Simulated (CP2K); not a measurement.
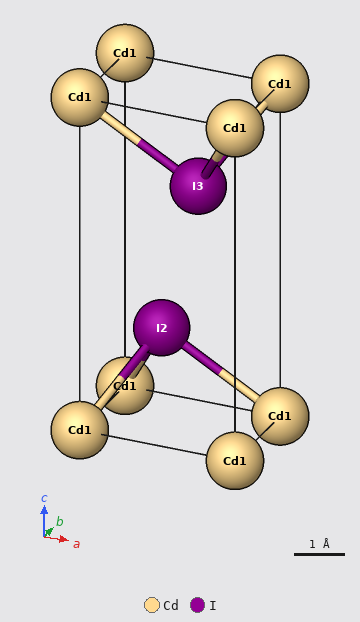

**Figure 1.** The input geometry (ball-and-stick view of the cell of the calculation, seen slightly off an axis; atoms are numbered from 1 in the order of the input). Near neighbours in the crystal (not all of them lie inside the picture): Cd has 6 I at 2.99 Å; I has 3 Cd at 2.99 Å.

## Run report: CdI₂, single-point calculation

- system: CdI₂ (3 atoms in the cell)
- method: with the settings of its input (CP2K 2026.2)

The structure derives from an entry of the Crystallography Open Database. The geometry comes from this level: r2scan-rvv10. It belongs to a series of runs on one base structure; here: XC_FUNCTIONAL = BP.

## The program's output
```
7yl6i3

 CP2K| version string:                                       CP2K version 2026.2
 CP2K|            -lib tblite libvori libbqb
 CP2K| Input file name                                                   run.inp

 GLOBAL| Force Environment number                                              1
 GLOBAL| Cholesky decomposition library                                ScaLAPACK
 GLOBAL| Direct generalized diagonalization requested                          F
 GLOBAL| Matrix multiplication library                                 ScaLAPACK

 GENERATE|  Preliminary Number of Bonds generated:                             0
 GENERATE|  Achieved consistency in connectivity generation.

 *******************************************************************************
 *******************************************************************************
 **                                                                           **
 **     #####                         ##              ##                      **
 **    ##   ##            ##          ##              ##                      **
 **   ##     ##                       ##            ######                    **
 **   ##     ##  ##   ##  ##   #####  ##  ##   ####   ##    #####    #####    **
 **   ##     ##  ##   ##  ##  ##      ## ##   ##      ##   ##   ##  ##   ##   **
 **   ##  ## ##  ##   ##  ##  ##      ####     ###    ##   ######   ######    **
 **    ##  ###   ##   ##  ##  ##      ## ##      ##   ##   ##       ##        **
 **     #######   #####   ##   #####  ##  ##  ####    ##    #####   ##        **
 **           ##                                                    ##        **
 **                                                                           **
 **                                                ... make the atoms dance   **
 **                                                                           **
 **                      J. Chem. Phys. 152, 194103 (2020)                    **
 **                                                                           **
 *******************************************************************************

 *** available. The full set of unoccupied MOs will be used. Use           ***
 *** 'ADDED_MOS -1' to always use all available MOs and to get rid of this ***
 *** warning.                                                              ***

 TOTAL NUMBERS AND MAXIMUM NUMBERS

  Total number of            - Atomic kinds:                                   2
                             - Atoms:                                          3
                             - Shell sets:                                     3
                             - Shells:                                         7
                             - Primitive Cartesian functions:                 15
                             - Cartesian basis functions:                     18
                             - Spherical basis functions:                     17

  Maximum angular momentum of- Orbital basis functions:                        2
                             - Local part of the GTH pseudopotential:          0
                             - Non-local part of the GTH pseudopotential:      4

 SCF PARAMETERS         Density guess:                                    ATOMIC
                        --------------------------------------------------------
                        max_scf:                                              80
                        max_scf_history:                                       0
                        max_diis:                                              4
                        --------------------------------------------------------
                        eps_scf:                                        1.00E-06
                        eps_scf_history:                                0.00E+00
                        eps_diis:                                       1.00E-01
                        eps_eigval:                                     1.00E-05
                        --------------------------------------------------------
                        level_shift [a.u.]:                             0.000000
                        added MOs                                         4    0
                        --------------------------------------------------------
                        Mixing method:                            BROYDEN_MIXING
                                                charge density mixing in g-space
                        --------------------------------------------------------
                        Smear method:                                FERMI_DIRAC
                        Electronic temperature [K]:                        232.0
                        Electronic temperature [a.u.]:                  7.35E-04
                        Accuracy threshold:                             1.00E-10
                        --------------------------------------------------------
                        No outer SCF

 Extrapolation method: initial_guess

 Number of electrons:                                                         26
 Number of occupied orbitals:                                                 13
 Number of molecular orbitals:                                                17

 Number of orbital functions:                                                 17
 Number of independent orbital functions:                                     17

 SCF WAVEFUNCTION OPTIMIZATION

  ------------------------------------------------------------------------------
     1 NoMix/Diag. 0.30E+00    0.1     1.56966955       -69.2360160083 -6.92E+01
     2 Broy./Diag. 0.30E+00    0.2     0.07453928       -69.0331555120  2.03E-01
     3 Broy./Diag. 0.30E+00    0.2     0.12550569       -69.1506685160 -1.18E-01
     4 Broy./Diag. 0.30E+00    0.2     0.00780000       -69.1762795668 -2.56E-02
     5 Broy./Diag. 0.30E+00    0.2     0.00833626       -69.1446560021  3.16E-02
     6 Broy./Diag. 0.30E+00    0.2     0.00052199       -69.1401535861  4.50E-03
     7 Broy./Diag. 0.30E+00    0.2     0.00107026       -69.1383950856  1.76E-03
     8 Broy./Diag. 0.30E+00    0.2     0.00002490       -69.1397975033 -1.40E-03
     9 Broy./Diag. 0.30E+00    0.2     0.00000870       -69.1401897648 -3.92E-04
    10 Broy./Diag. 0.30E+00    0.2     0.00000069       -69.1401912229 -1.46E-06

  *** SCF run converged in    10 steps ***

  Electronic density on regular grids:        -25.9999999844        0.0000000156
  Core density on regular grids:               25.9999999955       -0.0000000045
  Total charge density on r-space grids:        0.0000000112
  Total charge density g-space grids:           0.0000000112

  Overlap energy of the core charge distribution:               0.00000000004993
  Self energy of the core charge distribution:               -123.22413404304405
  Core Hamiltonian energy:                                     34.50033111718055
  Hartree energy:                                              30.94208990198887
  Exchange-correlation energy:                                -11.35847819909097
  Electronic entropic energy:                                  -0.00000000000000
  Fermi energy:                                                 0.13412900584694

  Total energy:                                               -69.14019122291566
  Total energy (extrapolated to T->0):                        -69.14019122291566

 KPOINTS| Band Structure Calculation
 KPOINTS| Number of k-point sets                                               8
 KPOINTS| Number of added MOs/bands                                            6
 KPOINTS| Number of k-points in set    1                                       1
 KPOINTS| In units of b-vector [2pi/Bohr]
 KPOINTS| Special point     1 not specifi     0.000000     0.000000     0.000000
 KPOINTS| Time for k-point line                                            0.001
 KPOINTS| Number of k-points in set    2                                       1
 KPOINTS| In units of b-vector [2pi/Bohr]
 KPOINTS| Special point     1 not specifi     0.500000     0.000000     0.000000
 KPOINTS| Time for k-point line                                            0.001
 KPOINTS| Number of k-points in set    3                                       1
 KPOINTS| In units of b-vector [2pi/Bohr]
 KPOINTS| Special point     1 not specifi     0.333333     0.333333     0.000000
 KPOINTS| Time for k-point line                                            0.001
 KPOINTS| Number of k-points in set    4                                       1
 KPOINTS| In units of b-vector [2pi/Bohr]
 KPOINTS| Special point     1 not specifi     0.000000     0.000000     0.500000
 KPOINTS| Time for k-point line                                            0.001
 KPOINTS| Number of k-points in set    5                                       1
 KPOINTS| In units of b-vector [2pi/Bohr]
 KPOINTS| Special point     1 not specifi     0.500000     0.000000     0.500000
 KPOINTS| Time for k-point line                                            0.001
 KPOINTS| Number of k-points in set    6                                       1
 KPOINTS| In units of b-vector [2pi/Bohr]
 KPOINTS| Special point     1 not specifi     0.333333     0.333333     0.500000
 KPOINTS| Time for k-point line                                            0.001
 KPOINTS| Number of k-points in set    7                                       1
 KPOINTS| In units of b-vector [2pi/Bohr]
 KPOINTS| Special point     1 not specifi    -0.125000     0.125000     0.203125
 KPOINTS| Time for k-point line                                            0.001
 KPOINTS| Number of k-points in set    8                                       1
 KPOINTS| In units of b-vector [2pi/Bohr]
 KPOINTS| Special point     1 not specifi     0.000000     0.455729     0.359375
 KPOINTS| Time for k-point line                                            0.001

 ENERGY| Total FORCE_EVAL ( QS ) energy [hartree]            -69.140201467380479

 FORCES| Atomic forces [hartree/bohr]
 FORCES|   Atom     x               y               z               |f|
 FORCES|      1  1.53815286E-14 -1.96940895E-07 -8.92113957E-08   2.16204508E-07
 FORCES|      2 -4.72143388E-09 -1.27766770E-08  1.03658376E-02   1.03658376E-02
 FORCES|      3  4.72124582E-09  2.09749770E-07 -1.03657484E-02   1.03657484E-02
 FORCES| Sum    -1.72680634E-13  3.21975080E-11  8.01890204E-11
 FORCES| Total atomic force                                       8.64117372E-11

 STRESS| Analytical stress tensor [bar]
 STRESS|                        x                   y                   z
 STRESS|      x        5.61819644828E+04  -5.13123779431E-02  -5.14914334358E-03
 STRESS|      y       -5.13123779431E-02   5.61826456293E+04  -3.13092150123E-01
 STRESS|      z       -5.14914334358E-03  -3.13092150123E-01   4.77235849841E+04
 STRESS| 1/3 Trace                                             5.33627316987E+04
 STRESS| Determinant                                           1.50637176692E+14

 STRESS| Eigenvectors and eigenvalues of the analytical stress tensor [bar]
 STRESS|                        1                   2                   3
 STRESS| Eigenvalues   4.77235849725E+04   5.61819606391E+04   5.61826494846E+04
 STRESS|      x           0.000000608987      0.997206025981     -0.074700346370
 STRESS|      y           0.000037012642      0.074700346296      0.997206025299
 STRESS|      z           0.999999999315     -0.000003372143     -0.000036863738
```

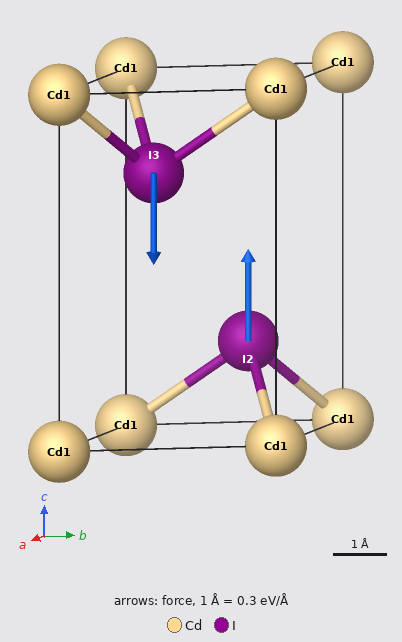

**Figure 2.** Forces on the atoms as blue arrows (ball-and-stick view of the cell of the calculation, seen slightly off an axis; atoms are numbered from 1 in the order of the input). The largest act on I2, I3 (0.53 eV/Å). The geometry is not a stationary point of this energy.

The run was set up as follows.

## Input
```
&GLOBAL
 PROJECT run
 RUN_TYPE ENERGY_FORCE
 PRINT_LEVEL LOW
&END GLOBAL
&FORCE_EVAL
 METHOD QS
 STRESS_TENSOR ANALYTICAL
 &DFT
  BASIS_SET_FILE_NAME BASIS_MOLOPT
  POTENTIAL_FILE_NAME GTH_POTENTIALS
  &QS
   EXTRAPOLATION USE_GUESS
  &END QS
  &MGRID
   CUTOFF 350
   REL_CUTOFF 50
  &END MGRID
  &XC
   &XC_FUNCTIONAL BP
   &END XC_FUNCTIONAL
  &END XC
  &KPOINTS
   SCHEME MONKHORST-PACK 5 5 3
   SYMMETRY F
   FULL_GRID F
  &END KPOINTS
  &SCF
   ADDED_MOS 9
   EPS_SCF 1e-6
   MAX_SCF 80
   &DIAGONALIZATION
   &END DIAGONALIZATION
   &MIXING
    METHOD BROYDEN_MIXING
    ALPHA 0.3
   &END MIXING
   &SMEAR
    METHOD FERMI_DIRAC
    ELECTRONIC_TEMPERATURE [K] 232
   &END SMEAR
   &PRINT
    &ITERATION_INFO
    &END ITERATION_INFO
   &END PRINT
  &END SCF
  &PRINT
   &BAND_STRUCTURE
    FILE_NAME bands.bs
    ADDED_MOS 6
    &KPOINT_SET
     UNITS B_VECTOR
     SPECIAL_POINT 0.00000000 0.00000000 0.00000000
     NPOINTS 0
    &END KPOINT_SET
    &KPOINT_SET
     UNITS B_VECTOR
     SPECIAL_POINT 0.50000000 0.00000000 0.00000000
     NPOINTS 0
    &END KPOINT_SET
    &KPOINT_SET
     UNITS B_VECTOR
     SPECIAL_POINT 0.33333333 0.33333333 0.00000000
     NPOINTS 0
    &END KPOINT_SET
    &KPOINT_SET
     UNITS B_VECTOR
     SPECIAL_POINT 0.00000000 0.00000000 0.50000000
     NPOINTS 0
    &END KPOINT_SET
    &KPOINT_SET
     UNITS B_VECTOR
     SPECIAL_POINT 0.50000000 0.00000000 0.50000000
     NPOINTS 0
    &END KPOINT_SET
    &KPOINT_SET
     UNITS B_VECTOR
     SPECIAL_POINT 0.33333333 0.33333333 0.50000000
     NPOINTS 0
    &END KPOINT_SET
    &KPOINT_SET
     UNITS B_VECTOR
     SPECIAL_POINT -0.12500000 0.12500000 0.20312500
     NPOINTS 0
    &END KPOINT_SET
    &KPOINT_SET
     UNITS B_VECTOR
     SPECIAL_POINT 0.00000000 0.45572900 0.35937500
     NPOINTS 0
    &END KPOINT_SET
   &END BAND_STRUCTURE
  &END PRINT
 &END DFT
 &SUBSYS
  &CELL
   A 4.24835690 0.00000000 0.00000000
   B -2.12417845 3.67918500 0.00000000
   C 0.00000000 -0.00000000 6.88441515
  &END CELL
  &COORD
   SCALED
   Cd 0.00000000 0.00000000 0.00000000
   I 0.33333333 0.66666667 0.24955923
   I 0.66666667 0.33333333 0.75044077
  &END COORD
  &KIND Cd
   BASIS_SET SZV-MOLOPT-SR-GTH
   POTENTIAL GTH-PBE
  &END KIND
  &KIND I
   BASIS_SET SZV-MOLOPT-SR-GTH
   POTENTIAL GTH-PBE
  &END KIND
 &END SUBSYS
 &PRINT
  &STRESS_TENSOR
  &END STRESS_TENSOR
  &FORCES
  &END FORCES
 &END PRINT
&END FORCE_EVAL
```

Run as:
```bash
cp2k.psmp -i run.inp
```

## Key numbers

- outcome: converged
- space group (tolerance 0.01 Å): P-3m1 (164)
- electrons treated: 26
- free energy: −1881.4007 eV
- band gap: 2.83 eV
- pressure: 5.34 GPa
- largest force (length of the vector): 0.533 eV/Å
- hardware: 2 threads of Arm Neoverse V2, 24 GiB of memory available, shared host
- wall time: 2.4 s (CPU time 4.2 s)
- peak memory: 0.23 GiB

Settings chosen away from the usual ones: XC_FUNCTIONAL = BP. The cell is under a pressure of 5.3 GPa at this level, so it is not at its equilibrium volume.
